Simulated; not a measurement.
# WN2: a listed cell, distorted in several ways

Aim: see how energy, forces, stress and gap of WN2 answer to further strains and shifts, swapped elements. Nothing is relaxed unless a step says so.

Method: DFT PBE, scalar-relativistic, plane waves, PAW.

1 further run of the same task is left out (set aside as unsound or not needed).

### 1 The starting structure

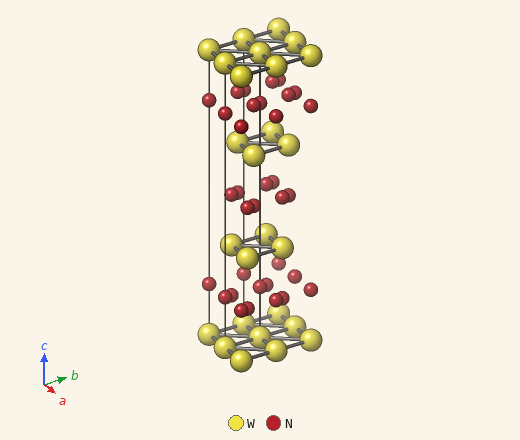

Start, viewed slightly off an axis; tungsten yellow, nitrogen red. 2×2×1 cells are drawn. Atoms on the faces are drawn again on the opposite ones. The cell drawn here is the conventional one.

As a file:

```
W N
1.0
     1.44500    0.83427    5.46667
    -1.44500    0.83427    5.46667
     0.00000   -1.66854    5.46667
W N
1 2
Direct
  0.00000 0.00000 0.00000
  0.17700 0.17700 0.17700
  0.82300 0.82300 0.82300
```

The structure comes from the Crystallography Open Database.

### 2 A distortion of lower symmetry

What differs from the listed cell: strain xx, yy, zz, yz, xz, xy = +0.5, +0.5, +3.5, +0.0, +0.0, +0.0 %; atoms moved by 0.25 Å root mean square, at most 0.34 Å.

input.yaml

```yaml
crystal:
  lattice:
    - [1.4527444562, 0.8387424029, 5.6599714512]
    - [-1.4527444562, 0.8387424029, 5.6599714512]
    - [0.0, -1.6774848057, 5.6599714512]
  atoms:
    - { symbol: W, position: [0.0149003129, 0.0149003129, 0.0149003129] }
    - { symbol: "N", position: [0.1560572558, 0.1560572558, 0.1560572558] }
    - { symbol: "N", position: [0.8290424313, 0.8290424313, 0.8290424313] }
basis:
  ecutwfc: 420
kpoints:
  mp_grid: { grid: [18, 18, 18] }
hamiltonian:
  xc: pbe
scf:
  occupations: { method: gaussian, width: 0.1 }
output:
  forces: true
  stress: true
  eigenvalues: true
```

The program printed:

```text
Warning: RAYON_NUM_THREADS=1 ignored (pool sized by the plan → 1); use --threads N
basis.fft_grid_basis auto: the FFT boxes are laid along the combinations [[1, 0, -1], [0, 1, -1], [0, 0, 1]] of the cell's own vectors, 2.905, 2.905 and 5.903 Å long. The dense box has 20×20×40 points. Along the cell's own vectors, as sized, it would have 40×40×40, 4.00 times as many. Of the 6 symmetry operations that the crystal satisfies within crystal.symmetry.tolerance (time reversal apart; of a slab, those that keep its plane) the dense box along the cell's own vectors carries 6, and the one as laid loses 4 of those. basis.fft_grid_basis: typed keeps the cell's own vectors: state it where this run's energies or levels are differenced outside the engine with another run's, or held beside a run that keeps those vectors.
Engine: dft, aarch64-unknown-linux-gnu
Pseudopotentials: kind: paw
Pseudopotential: W, paw, valence charge 14, recommended cutoff 420 eV (normal), W.paw
Pseudopotential: N, paw, valence charge 5, recommended cutoff 420 eV (normal), N.paw
Functional definition: PBE
  parameter kappa = 0.804
  parameter beta = 0.06672455060314922
  exchange = pbe_x(kappa = kappa, mu = beta*pi^2/3)
  correlation = pbe_c(beta = beta)
Crystal: 3 atoms, lattice volume = 41.379 Å³
Basis set: ecut = 420 eV, 805 PW (Γ), FFT grids on a1−a3, a2−a3, a3, exchange–correlation on 40×40×80 points (8 copies of the dense FFT grid, shifted against one another)
Bands: 16, of which v1, the nominal top of the filled ones, is band 12 counted from 1 (11 counted from 0)
Symmetry: 6 space group operations
Space group: R3m (ITA 160), of the structure as read, at distance tolerance 3.5e-5 Å
k-points: 580 of 5832 (time reversal used)
Non-local potential: W, projectors of the file, l = 0: 3, l = 1: 2, l = 2: 2, l = 3: 1
Non-local potential: N, projectors of the file, l = 0: 2, l = 1: 2, l = 2: 1
PAW form: soft (Blöchl's): semilocal exchange-correlation on the pseudo side does not see the compensation charge
PAW one-centre angular grid: W, 590 points (default); XC on 64 Gauss nodes
PAW one-centre angular grid: N, 110 points (default); XC on 64 Gauss nodes
Initial density: superposition of atomic densities (neutral atoms: chi_scale 0, normalization atom), corrected by the library's trained network
Initial wavefunctions: pseudopotential atomic-orbital guess
Functional: x = pbe(κ = 0.804, μ = 0.2195149727645171), c = pbe(β = 0.06672455060314922)
SCF iter   1: F=—  HF=-11145.033078 eV  |F-HF|=—  |Δ(HF+E_count)|=         —  Δρ=1.53e-2  dr2=7.12e-2  ethr=1.77e-3  ⟨swp⟩=5.0  Hψ=40164  notcnv=0
preconditioner: auto → none  [metal: Δε(μ)=0.004 eV  Ē_g=8.293 eV  σ=0.100 eV  W_gap=0.02  n_scr=4 (ndim 8)  ℏωp=23.1 eV  f_vac=0.001  D(μ)=2.05/eV (n_scr^D=22)  sad-step TF]
SCF iter   2: F=—  HF=-11145.029221 eV  |F-HF|=—  |Δ(HF+E_count)|=   3.86e-3  Δρ=8.77e-3  dr2=3.56e-2  ethr=2.97e-4  ⟨swp⟩=1.0  Hψ=13920  notcnv=0
SCF iter   3: F=—  HF=-11145.025665 eV  |F-HF|=—  |Δ(HF+E_count)|=   3.56e-3  Δρ=9.23e-4  dr2=3.11e-4  ethr=1.49e-4  ⟨swp⟩=1.0  Hψ=9280  notcnv=0
SCF iter   4: F=—  HF=-11145.025693 eV  |F-HF|=—  |Δ(HF+E_count)|=   2.84e-5  Δρ=3.74e-4  dr2=1.59e-4  ethr=1.30e-6  ⟨swp⟩=2.3  Hψ=14560  notcnv=0
SCF iter   5: F=—  HF=-11145.025691 eV  |F-HF|=—  |Δ(HF+E_count)|=   2.44e-6  Δρ=2.99e-4  dr2=1.04e-4  ethr=6.63e-7  ⟨swp⟩=2.0  Hψ=13249  notcnv=0
SCF iter   6: F=—  HF=-11145.025670 eV  |F-HF|=—  |Δ(HF+E_count)|=   2.05e-5  Δρ=5.74e-5  dr2=2.62e-6  ethr=4.32e-7  ⟨swp⟩=2.0  Hψ=12234  notcnv=0
SCF iter   7: F=—  HF=-11145.025634 eV  |F-HF|=—  |Δ(HF+E_count)|=   3.64e-5  Δρ=1.30e-5  dr2=4.47e-8  ethr=4.17e-10  ⟨swp⟩=3.6  Hψ=38947  notcnv=0
SCF iter   8: F=-11145.025634 eV  HF=-11145.025634 eV  |F-HF|=1.57e-9  |Δ(HF+E_count)|=   1.65e-8  Δρ=2.63e-6  dr2=3.27e-9  ethr=1.86e-10  ⟨swp⟩=2.0  Hψ=30447  notcnv=0
the search or the solves at the SCF's close seem to have found levels that the self-consistency loop had missed (the run counts 1). By its estimate they hold under 1e-12 electrons; where the run keeps them, the occupations were computed again with them
SCF 1 converged in 8 iterations: F = -11145.025634 eV  dr2 = 3.27e-9
SCF converged after 8 iterations
Free energy (F): -11145.025634 eV
Harris-Foulkes:  -11145.025634 eV  (|F-HF|=1.57e-9)
Internal energy: -11145.017059 eV  (E = F + TS)
E sigma→0 (E₀):  -11145.021347 eV
Entropy (-TS):   -0.008575 eV (-2.858 meV/atom)
Fermi energy:    10.881402 eV
--- Per-component energies (eV) ---
  E_band       = -219.868356
  E_kinetic    = 686.147785
  E_local      = -1404.201393  (includes V_loc(G=0)·N_el)
  E_nonlocal   = 95.786613
  E_hartree    = 471.039365
  E_xc         = -379.235795
  E_vxc        = -381.045356  (∫ρ·V_xc dr)
  E_paw        = -8813.030653  (= ΣΔE_a)
  E_vpaw       = -158.634475  (= ΣTr[D̂ρ^β])
  E_aug_tail   = 0.000112  (compensation charges beyond the density's cutoff)
  E_ewald      = -1801.523093
  E_smearing   = -0.008575  (= −TS)
  E_closure    = -0.000000  (closes the sum)
  Σ components = -11145.025634   (vs F -11145.025634, Δ=0.00e0)
--- Forces (eV/Å), atoms counted from 1 ---
  atom   1  W      0.00000000     0.00000000     1.99922925
  atom   2  N     -0.00000000    -0.00000000    -2.45589563
  atom   3  N      0.00000000     0.00000000     0.45668489
  max |Σ_I F_I| component: 1.85e-5 eV/Å
--- Stress (GPa, compression-positive) ---
      -15.581496       0.000000       0.000000
        0.000000     -15.581496      -0.000000
        0.000000      -0.000000     -24.538120
  P = ⅓ Tr σ = -18.5670 GPa (-185.670 kbar)
--- Band table (eV; the first three rows and the last of 580) ---
  k-point 0: bands = ["-63.4379", "-27.8885", "-27.0999", "-27.0999", "-9.3190", "3.4277", "4.8176", "5.3447", "5.3447", "5.8468", "9.8293", "10.6923", "10.6923", "13.0668", "13.0668", "13.6821"]
  k-point 1: bands = ["-63.4364", "-27.8857", "-27.1220", "-27.1051", "-9.2682", "3.3612", "4.3619", "5.1732", "5.2723", "6.6463", "9.8476", "10.5949", "10.7923", "12.8895", "13.0959", "13.5108"]
  k-point 2: bands = ["-63.4318", "-27.8773", "-27.1850", "-27.1199", "-9.1165", "2.7429", "4.0049", "5.0745", "5.4778", "7.6009", "9.8884", "10.3423", "11.0881", "12.4019", "13.0994", "13.3347"]
  k-point 579: bands = ["-63.4379", "-27.8889", "-27.1000", "-27.1000", "-9.2934", "2.7071", "4.9732", "5.3523", "5.3523", "6.3216", "10.6832", "10.6832", "11.6154", "12.7407", "12.9418", "12.9418"]
```

Wall time 48 s (1 thread of an Arm CPU, shared host); peak memory 0.65 GiB.

### 3 One element swapped, cell strained: W → Mo, first probe

What differs from the listed cell: Mo takes all sites of W, and lengths are scaled by 0.984 as a first guess of the size; strain xx, yy, zz, yz, xz, xy = +3.1, +3.1, -5.9, +0.0, +0.0, +0.0 %; atoms moved by 0.25 Å root mean square, at most 0.31 Å.

input.yaml

```yaml
crystal:
  lattice:
    - [1.4660151773, 0.8464042573, 5.0619447988]
    - [-1.4660151773, 0.8464042573, 5.0619447988]
    - [0.0, -1.6928085145, 5.0619447988]
  atoms:
    - { symbol: Mo, position: [0.0, 0.0, 0.0], spin: 1.0 }
    - { symbol: "N", position: [0.1956698799, 0.1956698799, 0.1956698799] }
    - { symbol: "N", position: [0.8043301201, 0.8043301201, 0.8043301201] }
basis:
  ecutwfc: 420
kpoints:
  mp_grid: { grid: [9, 9, 9] }
hamiltonian:
  xc: pbe
scf:
  occupations: { method: gaussian, width: 0.1 }
  lower_state_search: "off"
output:
  forces: true
  stress: true
  eigenvalues: true
  populations: true
magnetization:
  spin_polarized: true
```

The program printed:

```text
[... 53 lines left out ...]
SCF 1 converged in 18 iterations: F = -5716.712928 eV  dr2 = 6.99e-12
SCF converged after 18 iterations
Magnetization: 0.0000 μB (12.0000 up, 12.0000 down)
Absolute magnetization: 0.0000 μB (∫|ρ↑−ρ↓|, with the PAW one-centre terms)
Spin contamination: 0.0000 ħ² per cell (⟨S²⟩ above its minimum at these occupations)
Per-site moments (μB) at R_I (Å): [(4.416993682484512e-6, 1.1096123313197634), (-2.3868863446810127e-7, 0.7871666469151329), (-2.386886344693427e-7, 0.7871666469151329)]
Free energy (F): -5716.712928 eV
Harris-Foulkes:  -5716.712928 eV  (|F-HF|=9.09e-12)
Internal energy: -5716.698036 eV  (E = F + TS)
E sigma→0 (E₀):  -5716.705482 eV
Entropy (-TS):   -0.014892 eV (-4.964 meV/atom)
Fermi energy:    11.676751 eV
--- Per-component energies (eV) ---
  E_band       = -150.333048
  E_kinetic    = 672.637296
  E_local      = -1357.912500  (includes V_loc(G=0)·N_el)
  E_nonlocal   = 237.812522
  E_hartree    = 422.184279
  E_xc         = -295.147728
  E_vxc        = -370.284877  (∫ρ·V_xc dr)
  E_paw        = -3451.366289  (= ΣΔE_a)
  E_vpaw       = -176.954262  (= ΣTr[D̂ρ^β])
  E_aug_tail   = 0.000205  (compensation charges beyond the density's cutoff)
  E_ewald      = -1944.905820
  E_smearing   = -0.014892  (= −TS)
  E_closure    = 0.000000  (closes the sum)
  Σ components = -5716.712928   (vs F -5716.712928, Δ=0.00e0)
--- Forces (eV/Å), atoms counted from 1 ---
  atom   1  Mo    -0.00000000     0.00000000    -0.00000000
  atom   2  N      0.00000000     0.00000000     0.37094655
  atom   3  N      0.00000000    -0.00000000    -0.37094655
  max |Σ_I F_I| component: 5.55e-17 eV/Å
--- Stress (GPa, compression-positive) ---
      -26.785775       0.000000       0.000000
        0.000000     -26.785775      -0.000000
        0.000000      -0.000000     -35.927740
  P = ⅓ Tr σ = -29.8331 GPa (-298.331 kbar)
--- Band table (eV; the first three rows and the last of 170) ---
  k-point 0 ↑: bands = ["-49.7525", "-23.9833", "-23.3029", "-23.3029", "-6.5928", "0.8052", "6.3261", "8.4963", "8.4963", "9.9465", "10.0729", "11.1440", "11.1440", "12.8204", "12.8204", "13.2175", "13.2175"]
  k-point 1 ↑: bands = ["-49.7417", "-23.9714", "-23.3860", "-23.3222", "-6.3976", "0.7148", "6.6582", "7.4907", "8.2768", "10.0822", "10.4574", "11.0304", "11.3892", "12.4230", "12.9816", "13.1726", "13.2618"]
  k-point 2 ↑: bands = ["-49.7142", "-23.9411", "-23.5928", "-23.3707", "-5.8315", "0.3580", "6.1916", "7.3464", "7.7750", "9.7755", "10.3069", "10.9567", "12.1524", "12.4193", "12.9728", "13.3199", "13.6519"]
  k-point 84 ↓: bands = ["-49.7417", "-23.9738", "-23.3860", "-23.3222", "-6.2866", "0.3405", "6.9608", "8.2998", "8.4138", "8.8509", "10.4067", "10.8471", "11.1153", "12.6017", "12.6673", "13.3169", "13.7506"]
--- Löwdin populations: 3 sites ---
  site symbol       q [e]    m [muB]
     0     Mo     13.5080     0.0000
     1      N      5.2041    -0.0000
     2      N      5.2041    -0.0000
  spilling = 0.003489 (of n_electrons = 24.000000)
```

Run time: 14 s. Hardware: 1 thread of an Arm CPU, shared host; peak memory 0.34 GiB.

Per atom:

```csv
atom,Löwdin electrons
Mo1,13.51
N2,5.20
N3,5.20
```

### 4 Substitution of an element, cell strained: W → Mo

input.yaml

```yaml
crystal:
  lattice:
    - [1.4660151773, 0.8464042573, 5.0619447988]
    - [-1.4660151773, 0.8464042573, 5.0619447988]
    - [0.0, -1.6928085145, 5.0619447988]
  atoms:
    - { symbol: Mo, position: [0.0, 0.0, 0.0] }
    - { symbol: "N", position: [0.1956698799, 0.1956698799, 0.1956698799] }
    - { symbol: "N", position: [0.8043301201, 0.8043301201, 0.8043301201] }
basis:
  ecutwfc: 420
kpoints:
  mp_grid: { grid: [18, 18, 18] }
hamiltonian:
  xc: pbe
scf:
  occupations: { method: gaussian, width: 0.1 }
output:
  forces: true
  stress: true
  eigenvalues: true
  populations: true
```

The program printed:

```text
Warning: RAYON_NUM_THREADS=1 ignored (pool sized by the plan → 1); use --threads N
basis.fft_grid_basis auto: the FFT boxes are laid along the combinations [[1, 0, -1], [0, 1, -1], [0, 0, 1]] of the cell's own vectors, 2.932, 2.932 and 5.337 Å long. The dense box has 20×20×36 points. Along the cell's own vectors, as sized, it would have 36×36×36, 3.24 times as many. Of the 12 symmetry operations that the crystal satisfies within crystal.symmetry.tolerance (time reversal apart; of a slab, those that keep its plane) the dense box along the cell's own vectors carries 12, and the one as laid loses 8 of those. basis.fft_grid_basis: typed keeps the cell's own vectors: state it where this run's energies or levels are differenced outside the engine with another run's, or held beside a run that keeps those vectors.
[... 2 set-up lines as earlier in the session ...]
Pseudopotential: Mo, paw, valence charge 14, recommended cutoff 420 eV (normal), Mo.paw
[... 6 set-up lines as earlier in the session ...]
Crystal: 3 atoms, lattice volume = 37.686 Å³
Basis set: ecut = 420 eV, 713 PW (Γ), FFT grids on a1−a3, a2−a3, a3, exchange–correlation on 40×40×72 points (8 copies of the dense FFT grid, shifted against one another)
Bands: 16, of which v1, the nominal top of the filled ones, is band 12 counted from 1 (11 counted from 0)
Symmetry: 12 space group operations
Space group: R-3m (ITA 166), of the structure as read, at distance tolerance 3.4e-5 Å
k-points: 580 of 5832
Non-local potential: Mo, projectors of the file, l = 0: 3, l = 1: 2, l = 2: 2, l = 3: 1
[... 2 set-up lines as earlier in the session ...]
PAW one-centre angular grid: Mo, 590 points (default); XC on 64 Gauss nodes
[... 4 set-up lines as earlier in the session ...]
SCF iter   1: F=—  HF=-5716.713295 eV  |F-HF|=—  |Δ(HF+E_count)|=         —  Δρ=1.28e-2  dr2=3.06e-2  ethr=1.77e-3  ⟨swp⟩=4.9  Hψ=40687  notcnv=0
preconditioner: auto → Kerker (q_TF=auto, 2.531 Å⁻¹)  [metal: Δε(μ)=0.001 eV  Ē_g=7.367 eV  σ=0.100 eV  W_gap=0.01  n_scr=10 (ndim 8)  ℏωp=24.2 eV  f_vac=0.000  D(μ)=3.17/eV (n_scr^D=36)]
SCF iter   2: F=—  HF=-5716.709424 eV  |F-HF|=—  |Δ(HF+E_count)|=   3.87e-3  Δρ=5.89e-3  dr2=6.09e-3  ethr=1.27e-4  ⟨swp⟩=1.0  Hψ=13920  notcnv=0
SCF iter   3: F=—  HF=-5716.708216 eV  |F-HF|=—  |Δ(HF+E_count)|=   1.21e-3  Δρ=7.63e-4  dr2=1.51e-4  ethr=2.54e-5  ⟨swp⟩=2.4  Hψ=13523  notcnv=0
SCF iter   4: F=—  HF=-5716.708240 eV  |F-HF|=—  |Δ(HF+E_count)|=   2.43e-5  Δρ=1.75e-4  dr2=1.46e-5  ethr=6.29e-7  ⟨swp⟩=1.6  Hψ=12003  notcnv=0
SCF iter   5: F=—  HF=-5716.708250 eV  |F-HF|=—  |Δ(HF+E_count)|=   9.75e-6  Δρ=5.00e-5  dr2=1.36e-6  ethr=6.07e-8  ⟨swp⟩=1.2  Hψ=10082  notcnv=0
SCF iter   6: F=—  HF=-5716.708250 eV  |F-HF|=—  |Δ(HF+E_count)|=   4.67e-7  Δρ=1.23e-5  dr2=1.20e-7  ethr=5.68e-9  ⟨swp⟩=2.7  Hψ=14148  notcnv=0
SCF iter   7: F=-5716.708250 eV  HF=-5716.708250 eV  |F-HF|=7.55e-11  |Δ(HF+E_count)|=   3.10e-8  Δρ=2.87e-6  dr2=3.99e-9  ethr=4.17e-10  ⟨swp⟩=3.9  Hψ=26970  notcnv=0
SCF 1 converged in 7 iterations: F = -5716.708250 eV  dr2 = 3.99e-9
SCF converged after 7 iterations
Free energy (F): -5716.708250 eV
Harris-Foulkes:  -5716.708250 eV  (|F-HF|=7.55e-11)
Internal energy: -5716.692182 eV  (E = F + TS)
E sigma→0 (E₀):  -5716.700216 eV
Entropy (-TS):   -0.016068 eV (-5.356 meV/atom)
Fermi energy:    11.678995 eV
--- Per-component energies (eV) ---
  E_band       = -150.210501
  E_kinetic    = 672.682110
  E_local      = -1358.064107  (includes V_loc(G=0)·N_el)
  E_nonlocal   = 237.815403
  E_hartree    = 422.302654
  E_xc         = -295.141527
  E_vxc        = -370.277211  (∫ρ·V_xc dr)
  E_paw        = -3451.381099  (= ΣΔE_a)
  E_vpaw       = -176.971679  (= ΣTr[D̂ρ^β])
  E_aug_tail   = 0.000205  (compensation charges beyond the density's cutoff)
  E_ewald      = -1944.905820
  E_smearing   = -0.016068  (= −TS)
  E_closure    = 0.000000  (closes the sum)
  Σ components = -5716.708250   (vs F -5716.708250, Δ=0.00e0)
--- Forces (eV/Å), atoms counted from 1 ---
  atom   1  Mo    -0.00000000     0.00000000    -0.00000000
  atom   2  N      0.00000000     0.00000000     0.35565296
  atom   3  N      0.00000000    -0.00000000    -0.35565296
  max |Σ_I F_I| component: 1.67e-16 eV/Å
--- Stress (GPa, compression-positive) ---
      -26.652874       0.000000       0.000000
        0.000000     -26.652874      -0.000000
        0.000000      -0.000000     -36.494966
  P = ⅓ Tr σ = -29.9336 GPa (-299.336 kbar)
--- Band table (eV; the first three rows and the last of 580) ---
  k-point 0: bands = ["-49.7362", "-23.9711", "-23.2858", "-23.2858", "-6.5994", "0.7985", "6.3329", "8.4902", "8.4902", "9.9503", "10.0679", "11.1586", "11.1586", "12.8129", "12.8129", "13.2281"]
  k-point 1: bands = ["-49.7335", "-23.9680", "-23.3073", "-23.2907", "-6.5504", "0.7773", "6.4212", "8.1482", "8.4325", "9.9880", "10.2795", "11.1192", "11.2173", "12.6484", "12.8695", "13.2242"]
  k-point 2: bands = ["-49.7254", "-23.9592", "-23.3689", "-23.3050", "-6.4043", "0.7082", "6.6642", "7.4846", "8.2703", "10.0862", "10.4614", "11.0377", "11.4035", "12.4175", "12.9806", "13.1805"]
  k-point 579: bands = ["-49.7362", "-23.9738", "-23.2858", "-23.2858", "-6.4770", "0.3037", "7.6616", "8.6611", "8.6611", "9.1685", "9.3423", "10.8038", "10.8038", "12.6417", "12.6417", "13.5565"]
--- Löwdin populations: 3 sites ---
  site symbol       q [e]
     0     Mo     13.5106
     1      N      5.2033
     2      N      5.2033
  spilling = 0.003444 (of n_electrons = 24.000000)
```

Wall time 21 s (1 thread of an Arm CPU, shared host); peak memory 0.53 GiB.

Per atom:

```csv
atom,Löwdin electrons
Mo1,13.51
N2,5.20
N3,5.20
```

[end of part 1 of 2]
